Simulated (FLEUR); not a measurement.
System: GaP, space group R-3m (No. 166).

The given structure:
```
Ga P
1.0
     1.94302    1.12180    6.43081
    -1.94302    1.12180    6.43081
     0.00000   -2.24360    6.43081
Ga P
2 2
Cartesian
  0.0000 0.0000 10.8930
  0.0000 0.0000 8.3994
  0.0000 0.0000 18.1853
  0.0000 0.0000 1.1072
```

Method: all-electron LAPW DFT, no spin polarisation; energies at scaled volumes of the given cell, shape and fractions fixed, counted from the fit's minimum, third-order Birch-Murnaghan fit (FLEUR MaX-R8.1 (later development tree)). Level: PBE.

k mesh 8×8×8; occupations Fermi–Dirac; smearing width 0.05 eV; potentials all electron; program settings basis FLAPW, kmax 4.41 1/bohr.

Predict the energy against volume. The volume takes the values 19.76, 20.18, 20.61, 21.03, 21.45, 21.87, 22.29 Å³/atom.

A third-order Birch–Murnaghan fit gives V0 = 21.03 Å³/atom, B0 = 71.1 GPa and B′ = 4.6. The energy is 19.06 meV/atom at volume 19.76 Å³/atom and 14.90 meV/atom at 22.29 Å³/atom; the lowest computed point is at volume 21.03 Å³/atom (0.01 meV/atom).

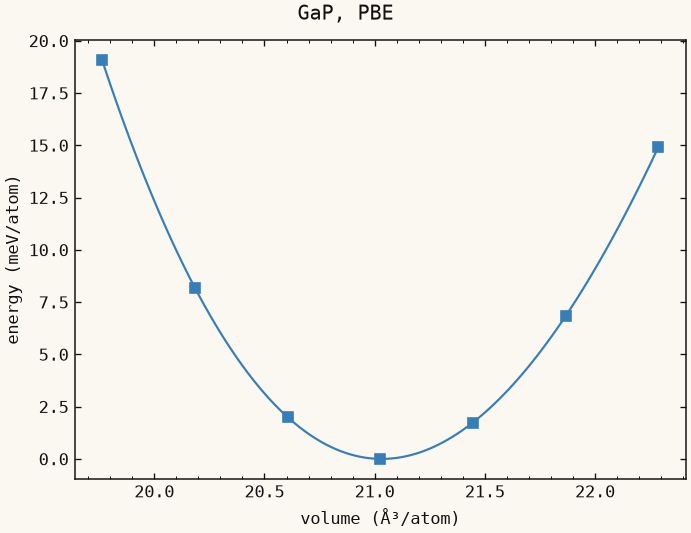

Note: the atomic fractions, and in a volume scan the shape, are frozen while scaling, which makes layered, chain and framework solids too stiff.
